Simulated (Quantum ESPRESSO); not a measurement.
**Single-point calculation, with input and output: Te (part 2 of 2)**

Te (C2/m, 3 atoms in the cell); Kohn-Sham DFT of a periodic cell, PBEsol, GBRV 1.5 PBEsol, no spin polarisation (Quantum ESPRESSO 7.5); cutoff 612.26 eV, 7×7×5 k-mesh, fermi-dirac of 0.05 eV. The structure derives from a Materials Project entry.

Geometry of the input (Å; fractional positions):
```
3.8203  -2.1482  0.0000
3.8203  2.1482  0.0000
-0.0943  0.0000  5.9761
Te 0.0000  0.0000  0.0000
Te 0.3094  0.3094  0.3388
Te 0.6906  0.6906  0.6612
```

## Log, continued
```
    -5.5137  -5.3586  -3.9098   0.5332   2.4102   2.9350   3.9611   4.0558
     6.0596   6.7636   8.0592   8.8024   9.9569  12.0765  14.6127

          k = 0.2458 0.4372-0.2895 (  3375 PWs)   bands (ev):

    -5.7454  -4.8879  -4.2239   0.7668   2.6788   2.9117   3.7923   3.9265
     4.7885   8.0524   8.3153   8.9663  10.5231  11.2434  14.0855

          k = 0.2458 0.4372-0.1428 (  3373 PWs)   bands (ev):

    -5.8956  -4.7548  -4.1528   1.4860   2.0149   2.5959   3.1470   4.7782
     4.8553   7.4019   8.0182   9.3823   9.5895  12.9002  14.1807

          k = 0.1639 0.0000 0.0026 (  3362 PWs)   bands (ev):

    -7.1515  -4.1432  -3.9404   2.3811   3.2014   3.3149   5.2510   5.3275
     5.9993   6.7465   7.2298   7.5747  10.5173  11.3565  12.5291

          k = 0.1639 0.0000 0.1493 (  3358 PWs)   bands (ev):

    -7.0121  -5.0596  -3.0592   2.4910   3.4958   3.8014   4.3263   4.8446
     5.0615   7.3313   7.6839   8.0034  10.7173  11.6588  11.9786

          k = 0.1639 0.0000 0.2959 (  3386 PWs)   bands (ev):

    -6.6363  -5.8862  -2.4095   2.7195   3.6458   3.7239   4.0047   4.6326
     4.7039   7.3967   7.6572   7.9642  10.5839  11.1642  11.7948

          k = 0.1639 0.0000-0.2908 (  3368 PWs)   bands (ev):

    -6.6577  -5.8553  -2.4045   2.5924   3.1759   3.4840   4.3308   5.2157
     5.5173   6.7812   6.9434   8.2199  10.1917  11.2277  12.1578

          k = 0.1639 0.0000-0.1441 (  3362 PWs)   bands (ev):

    -7.0251  -5.0214  -3.0677   2.5937   2.7685   3.3148   5.3424   5.7581
     6.1457   6.4714   6.4940   7.6964  10.0336  11.8866  12.5428

          k = 0.2458 0.1457 0.0039 (  3356 PWs)   bands (ev):

    -6.8343  -4.1887  -3.9650   1.8431   1.9618   3.6470   4.3584   5.4296
     5.5525   7.2847   7.4009   8.0031  10.4162  10.5594  13.1212

          k = 0.2458 0.1457 0.1506 (  3363 PWs)   bands (ev):

    -6.6969  -4.9597  -3.2931   1.8787   2.2749   3.4318   4.1074   4.8270
     6.0844   7.0059   7.6188   8.3070  10.1924  11.2362  12.9460

          k = 0.2458 0.1457 0.2972 (  3373 PWs)   bands (ev):

    -6.3481  -5.6689  -2.8891   2.2419   2.5197   3.1355   3.6396   4.7358
     5.7128   6.7679   8.2974   8.7675  10.5095  11.5009  12.6397

          k = 0.2458 0.1457-0.2895 (  3375 PWs)   bands (ev):

    -6.3922  -5.5972  -2.9280   2.1988   2.6772   2.9208   3.7281   4.7452
     5.7653   6.7401   8.3473   8.7053  10.6031  11.4810  12.6648

          k = 0.2458 0.1457-0.1428 (  3374 PWs)   bands (ev):

    -6.7237  -4.8539  -3.3909   1.8760   2.3384   3.1873   4.2504   4.9808
     5.9878   7.0394   7.6326   8.2606  10.2855  11.3542  12.8158

          k = 0.3278 0.2915 0.0052 (  3368 PWs)   bands (ev):

    -6.2248  -4.5521  -3.9845   1.5276   1.6948   2.9115   3.7307   4.3379
     4.8955   7.8141   8.0571   9.0625   9.6696  11.6206  14.1862

          k = 0.3278 0.2915 0.1519 (  3370 PWs)   bands (ev):

    -6.0775  -5.0004  -3.6512   0.9795   2.0270   2.7577   3.5797   5.2294
     5.4908   7.1533   7.6908   8.7988   9.6811  12.0879  14.4796

          k = 0.3278 0.2915 0.2985 (  3367 PWs)   bands (ev):

    -5.7837  -5.3956  -3.6055   0.9461   2.0601   2.5064   3.7118   5.7879
     5.9831   6.8401   7.1330   9.0196  10.3042  12.7834  13.1184

          k = 0.3278 0.2915-0.2882 (  3371 PWs)   bands (ev):

    -5.9287  -5.1194  -3.8034   1.4087   1.8024   2.4055   4.1909   4.8881
     5.0528   7.7736   8.1767   8.7332  11.3630  11.3898  12.3553

          k = 0.3278 0.2915-0.1415 (  3378 PWs)   bands (ev):

    -6.1660  -4.5295  -4.1416   1.5201   2.2044   2.6955   3.1707   4.0539
     6.1168   6.7937   8.4184   9.5706  10.2698  11.5991  13.4558

          k =-0.1639-0.5829-0.0026 (  3377 PWs)   bands (ev):

    -5.4801  -5.2620  -3.9543   1.7355   1.9479   2.3595   2.6583   4.4129
     4.6365   7.7901   8.1122   9.3461   9.8656  13.3820  13.7589

          k =-0.1639-0.5829 0.1441 (  3375 PWs)   bands (ev):

    -5.4271  -5.2347  -4.0519   1.1356   1.6369   2.8510   3.4301   3.8353
     5.7552   6.8206   8.8308   9.0685   9.7166  13.1990  13.9674

          k =-0.1639-0.5829 0.2908 (  3375 PWs)   bands (ev):

    -5.4601  -4.9800  -4.3038   0.6117   1.7436   2.3216   4.1024   5.3353
     5.5365   7.3202   7.4824   8.7845  10.5734  11.8985  14.2533

          k =-0.1639-0.5829-0.2959 (  3371 PWs)   bands (ev):

    -5.5025  -4.8824  -4.3612   0.6353   1.7354   2.2608   4.2124   5.2628
     5.4779   7.4140   7.6172   8.6011  10.5446  12.0513  14.3585

          k =-0.1639-0.5829-0.1493 (  3377 PWs)   bands (ev):

    -5.5254  -5.0954  -4.0960   1.1848   1.5950   2.8260   3.4913   3.7055
     5.8848   6.9177   8.5565   9.1143   9.8129  13.3392  13.8200

          k =-0.0819-0.4372-0.0013 (  3357 PWs)   bands (ev):

    -6.1597  -4.6233  -3.9652   1.4885   1.7789   2.9265   3.5556   4.4333
     4.8568   7.6301   8.1809   9.0263   9.5955  11.4711  13.9891

          k =-0.0819-0.4372 0.1454 (  3377 PWs)   bands (ev):

    -6.0849  -4.6835  -4.0525   1.5435   2.0880   2.8002   3.2803   3.9340
     5.9791   6.7169   8.5560   9.4595  10.1967  11.4193  13.2842

          k =-0.0819-0.4372 0.2921 (  3377 PWs)   bands (ev):

    -5.8228  -5.1969  -3.8194   1.3401   1.8181   2.5103   4.1600   4.7890
     5.0644   7.7390   8.1355   8.6507  11.1678  11.4114  12.2215

          k =-0.0819-0.4372-0.2947 (  3376 PWs)   bands (ev):

    -5.6896  -5.4259  -3.6633   0.9581   1.9780   2.5443   3.7827   5.5754
     6.0405   6.8505   7.2124   8.7826  10.2931  12.8613  13.0812

          k =-0.0819-0.4372-0.1480 (  3369 PWs)   bands (ev):

    -6.0244  -4.9918  -3.7064   1.0137   1.9593   2.7556   3.6309   5.0456
     5.5868   7.1867   7.7442   8.5101   9.7403  12.0239  14.3326

          k =-0.0000-0.2915-0.0000 (  3367 PWs)   bands (ev):

    -6.7940  -4.1598  -4.0125   1.6973   2.1812   3.5622   4.2781   5.4224
     5.5151   7.2121   7.3109   8.1005  10.2634  10.5992  12.9384

          k =-0.0000-0.2915 0.1467 (  3370 PWs)   bands (ev):

    -6.6672  -4.9098  -3.3613   1.8465   2.3449   3.3062   4.1844   4.8073
     5.9324   6.9890   7.7137   8.1800  10.1351  11.3314  12.8389

          k =-0.0000-0.2915 0.2934 (  3375 PWs)   bands (ev):

    -6.3051  -5.6553  -2.9318   2.2256   2.4369   3.2407   3.6468   4.7260
     5.4962   6.8968   8.2424   8.6181  10.4738  11.4212  12.7370

          k = 0.3278 0.0000 0.0052 (  3367 PWs)   bands (ev):

    -6.7085  -4.3286  -3.8832   1.4688   2.3218   2.7839   4.3573   5.7621
     6.0086   6.8104   6.9955   8.4622   9.3879  12.1250  13.2402

          k = 0.3278 0.0000 0.1519 (  3377 PWs)   bands (ev):

    -6.5897  -4.8266  -3.5764   2.1263   2.8929   2.9710   3.1332   4.7950
     4.8653   7.8618   8.1002   9.2480  10.1701  11.9047  12.7841

          k = 0.3278 0.0000 0.2985 (  3389 PWs)   bands (ev):

    -6.2864  -5.4952  -3.1914   1.9446   3.1727   3.3106   3.5223   4.2049
     4.2090   8.2627   8.4879   9.0574  10.9499  11.4305  12.3577

          k = 0.3278 0.0000-0.2882 (  3401 PWs)   bands (ev):

    -6.2896  -5.5163  -3.0770   1.3823   2.5523   3.1632   4.4145   4.5279
     5.5403   7.7064   7.7744   8.0542   9.8328  12.5853  13.5658

          k = 0.3278 0.0000-0.1415 (  3375 PWs)   bands (ev):

    -6.5951  -4.9052  -3.3513   1.2421   2.1052   2.8601   5.4859   5.6699
     5.9397   6.8960   7.1138   7.1946   9.2753  12.9258  13.6414

          k = 0.4097 0.1457 0.0065 (  3383 PWs)   bands (ev):

    -6.2911  -4.4890  -4.0076   1.4610   1.8001   2.9003   3.6099   4.5003
     5.0327   7.6869   8.2082   9.1090   9.7098  11.5547  14.1330

          k = 0.4097 0.1457 0.1531 (  3383 PWs)   bands (ev):

    -6.1904  -4.7446  -3.9172   1.5291   2.2133   2.6685   3.3858   3.9179
     6.3855   6.5807   8.5042   9.6249  10.1773  11.5399  13.4878

          k = 0.4097 0.1457 0.2998 (  3381 PWs)   bands (ev):

    -5.9600  -5.1955  -3.7162   1.3887   1.7908   2.5814   4.1424   4.7893
     5.1864   7.8889   8.0993   8.7952  11.2528  11.3242  12.3508

          k = 0.4097 0.1457-0.2869 (  3376 PWs)   bands (ev):

    -5.9686  -5.2111  -3.6409   0.9537   2.0405   2.5918   3.7293   5.6843
     6.2030   6.8391   7.2192   8.9570  10.3403  12.7511  13.1373

          k = 0.4097 0.1457-0.1402 (  3387 PWs)   bands (ev):

    -6.2004  -4.8088  -3.7605   0.9953   2.0606   2.6376   3.7128   5.1835
     5.7448   7.0899   7.7857   8.7156   9.8297  12.0625  14.3346

          k =-0.0819-0.7287-0.0013 (  3385 PWs)   bands (ev):

    -5.6672  -4.7440  -4.3357   1.8534   1.9894   2.7427   3.0959   3.4717
     3.5705   8.9394   9.2575   9.3569  11.0659  11.2082  13.2746

          k =-0.0819-0.7287 0.1454 (  3378 PWs)   bands (ev):

    -5.5794  -4.8892  -4.2551   1.1802   1.8383   2.2860   3.2894   4.2973
     4.8894   8.1393   8.4715   9.3767  11.1911  11.4596  13.3575

          k =-0.0819-0.7287 0.2921 (  3375 PWs)   bands (ev):

    -5.4777  -4.9444  -4.2691   0.9297   1.2505   1.6187   4.7862   5.7333
     6.3638   6.7111   7.3147   8.2497  11.7095  12.2174  13.2192

          k =-0.0819-0.7287-0.2947 (  3369 PWs)   bands (ev):

    -5.5370  -4.7841  -4.3734   0.9933   1.1846   1.6084   4.7973   5.7403
     6.3323   6.7684   7.3304   8.2115  11.7942  12.1412  13.1589

          k =-0.0819-0.7287-0.1480 (  3375 PWs)   bands (ev):

    -5.6443  -4.6169  -4.4670   1.2082   1.8463   2.1961   3.3180   4.3083
     4.9227   8.1631   8.4725   9.3448  11.3191  11.3416  13.4453

          k = 0.0000-0.5829-0.0000 (  3377 PWs)   bands (ev):

    -5.4546  -5.0364  -4.2411   1.9171   1.9545   2.9273   2.9571   3.2524
     3.6320   8.9200   9.1682   9.3205  11.0322  11.0608  13.4332

          k = 0.0000-0.5829 0.1467 (  3383 PWs)   bands (ev):

    -5.4093  -5.0242  -4.2780   1.2625   1.6791   2.3059   3.4007   4.1989
     4.8419   8.0860   8.5767   9.1927  11.1434  11.3498  13.6380

          k = 0.0000-0.5829 0.2934 (  3374 PWs)   bands (ev):

    -5.3243  -5.0075  -4.3474   0.9792   1.1660   1.6182   4.8579   5.6600
     6.2388   6.7475   7.3906   8.1029  11.5606  12.2102  13.2617

          k = 0.4917 0.0000 0.0078 (  3386 PWs)   bands (ev):

    -6.1229  -4.8077  -3.8155   1.4393   1.9579   2.4783   2.7934   5.9871
     6.2215   6.4870   6.6736   8.7668   9.8627  13.7104  14.8956

          k = 0.4917 0.0000 0.1544 (  3385 PWs)   bands (ev):

    -6.0654  -4.7319  -4.0582   1.5215   2.0065   2.6394   3.1803   4.9087
     4.9526   7.7066   7.8592   9.3377   9.6776  13.0290  14.2668

          k = 0.4917 0.0000 0.3011 (  3388 PWs)   bands (ev):

    -5.9229  -4.9095  -4.0792   0.7693   2.8437   3.0274   3.6299   4.0174
     4.8784   8.1447   8.6245   8.7551  10.4433  11.2745  14.4132

          k = 0.4917 0.0000-0.2856 (  3389 PWs)   bands (ev):

    -5.8951  -5.0547  -3.8950   0.5339   2.5565   2.9760   3.9458   4.1182
     6.1635   6.8124   8.4418   8.5407   9.9353  12.0588  14.6617

          k = 0.4917 0.0000-0.1389 (  3388 PWs)   bands (ev):

    -6.0392  -4.9531  -3.7503   0.8561   1.8459   2.6053   4.3651   5.0932
     5.2127   7.3970   7.5703   8.6060   9.0431  13.8424  14.5612

          k =-0.0000-0.8744-0.0000 (  3388 PWs)   bands (ev):

    -5.8607  -4.8679  -4.0109   1.6223   2.2496   2.2820   2.5296   4.5360
     4.8241   7.7771   8.2181   9.4531   9.9476  13.2320  13.8328

          k =-0.0000-0.8744 0.1467 (  3388 PWs)   bands (ev):

    -5.8142  -4.8385  -4.1065   1.1634   1.6477   2.8193   3.5169   3.8173
     6.1188   6.7550   8.7875   9.1759   9.7901  13.2381  13.9463

          k =-0.0000-0.8744 0.2934 (  3381 PWs)   bands (ev):

    -5.7299  -4.7788  -4.2806   0.6365   1.7196   2.4526   4.0917   5.3333
     5.6164   7.4614   7.6260   8.7396  10.5310  11.9415  14.2524

     the Fermi energy is     6.4126 ev

!    total energy              =     -79.29881703 Ry
     estimated scf accuracy    <          9.5E-11 Ry
     smearing contrib. (-TS)   =      -0.00052703 Ry
     internal energy E=F+TS    =     -79.29829000 Ry

     The total energy is F=E-TS. E is the sum of the following terms:
     one-electron contribution =      11.57053107 Ry
     hartree contribution      =       2.69882473 Ry
     xc contribution           =     -42.91891168 Ry
     ewald contribution        =     -50.64873412 Ry

     convergence has been achieved in   9 iterations

     Forces acting on atoms (cartesian axes, Ry/au):

     atom    1 type  1   force =     0.00000000    0.00000000    0.00000000
     atom    2 type  1   force =     0.00487472   -0.00000000   -0.00208061
     atom    3 type  1   force =    -0.00487472    0.00000000    0.00208061

     Total force =     0.007496     Total SCF correction =     0.000011

     Computing stress (Cartesian axis) and pressure

          total   stress  (Ry/bohr**3)                   (kbar)     P=      -20.52
  -0.00013784   0.00000000   0.00000024          -20.28        0.00        0.04
   0.00000000  -0.00012304  -0.00000000            0.00      -18.10       -0.00
   0.00000024   0.00000000  -0.00015752            0.04        0.00      -23.17

=------------------------------------------------------------------------------=
   JOB DONE.
=------------------------------------------------------------------------------=
```

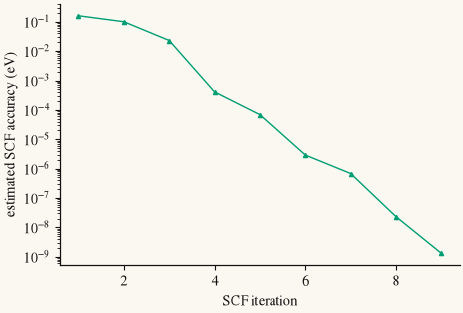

Figure 1. Convergence of the self-consistent field: estimated SCF accuracy against the iteration. The field takes 9 iterations in all.

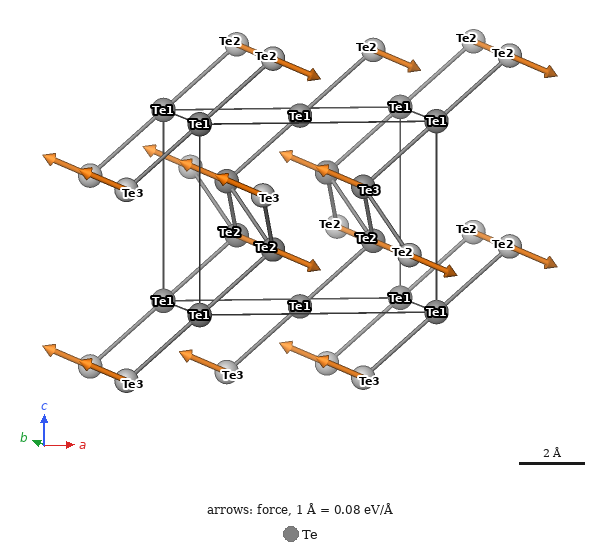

Figure 2. Forces on the atoms as orange arrows (ball-and-stick view of the cell 2 times as large as that of the calculation, set on its symmetry axes, seen slightly off an axis; neighbours outside the cell are drawn fainter; atoms are numbered from 1 in the order of the input). The largest act on Te2, Te3 (0.14 eV/Å). The geometry is not a stationary point of this energy.

## Summary

- outcome: converged
- space group (tolerance 0.01 Å): C2/m (12)
- electrons treated: 18
- free energy: −1078.9154 eV
- Fermi energy: 6.413 eV
- gap on the k-point mesh: 0.03 eV
- pressure: −2.05 GPa
- largest force (length of the vector): 0.136 eV/Å
- wall time: 29 s (CPU time 58 s)
- peak memory: 0.34 GiB

Hardware used: 2 MPI ranks of Arm Neoverse V2. The host was shared with other jobs.
